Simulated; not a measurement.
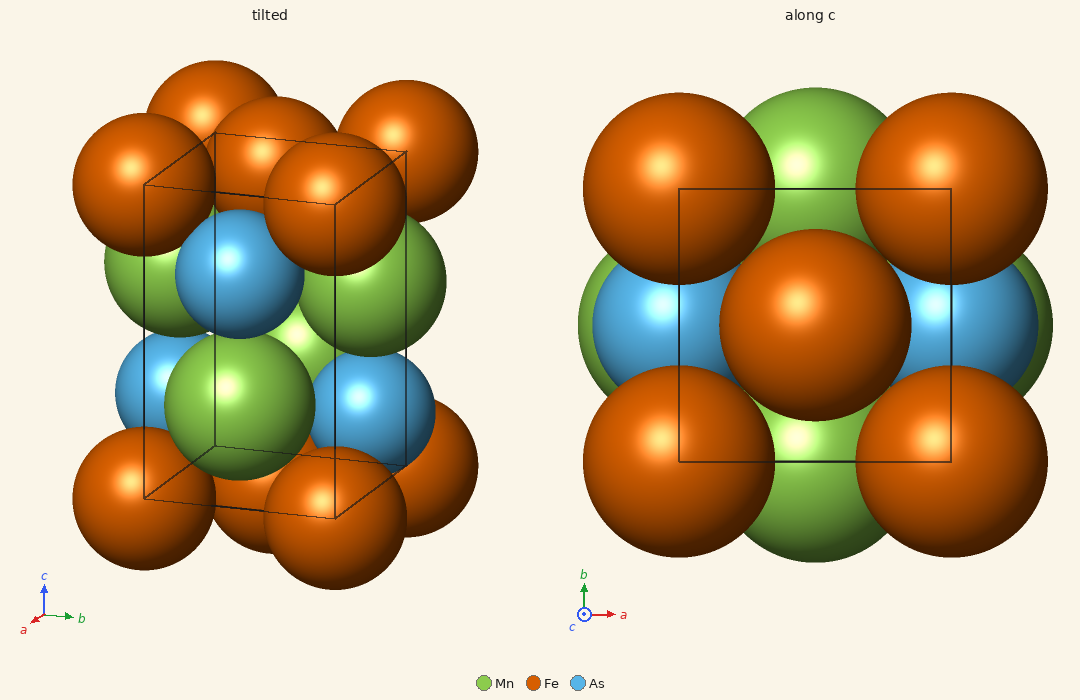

Crystal structure, space-filling style, seen slightly off an axis and along the c axis. The box is the conventional unit cell; atoms on or close to its faces, edges and corners are drawn wherever they repeat. Cell: a = 3.74 Å, b = 3.74 Å, c = 5.99 Å, α = 90.00°, β = 90.00°, γ = 90.00°.

Origin of the cell: a structure as deposited in the Crystallography Open Database. Earlier steps of the study may have refined or changed the cell and positions. The program was used for an electronic-structure calculation on it.

Characterise what is shown.

The solid is MnFeAs. Space group P4/nmm (No. 129), lattice primitive tetragonal. It adopts the structure known as PbFCl type. The cell holds 6 atoms (2 Mn, 2 Fe, 2 As), Z = 2. Mn is linked to five As in a distorted square pyramidal arrangement at about 2.5 to 2.7 Å. Fe is coordinated by four As in a distorted tetrahedral arrangement at about 2.4 Å. Each As atom has five Mn and four Fe (about 2.5 to 2.7 Å to Mn, 2.4 Å to Fe) around it. Some metal-metal contacts may not be counted.

All computed values are from the program, DFT PBE, scalar-relativistic, plane waves, PAW. Settings: 420 eV cutoff, the zone sampled with 10×10×6 points, Gaussian smearing of 0.1 eV, collinear spins.

Which atoms carry magnetic moments in this run, and how do they order?

The state reached is ferrimagnetic. Sizes: Mn 3.3 μB and Fe 1.2 μB; net moment 4.5 μB in the run's cell of 6 atoms.

Classify it as metallic or gapped, with the value.

No gap: in this calculation bands cross the Fermi level.

Does this geometry sit at a stationary point of the energy?

No. The largest force is 0.49 eV/Å, on As. The pressure is -3.0 GPa. The stress isn't hydrostatic: its largest component is 4.9 GPa in size.

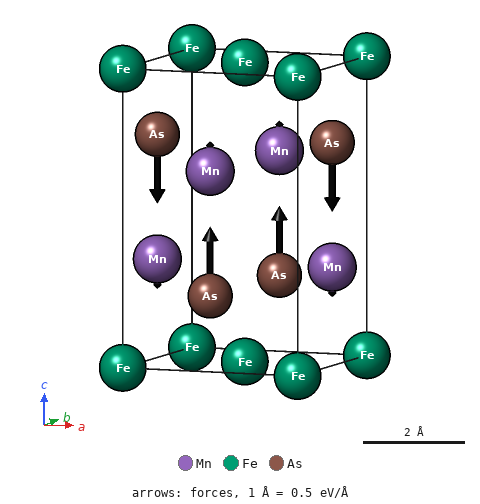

The forces as arrows. The run's cell of 6 atoms is drawn.

The PBE single point behind this (6 atoms in its input) needed 1.8 min (wall time) on one thread of Arm Neoverse V2, with a peak memory of 0.84 GiB. Command: `dft run input.yaml --threads 1 --pin off --max-ram 2560MiB --backend cpu --events-out ev --progress --plain --runs-dir out`. The host was shared, and the program was a development build.
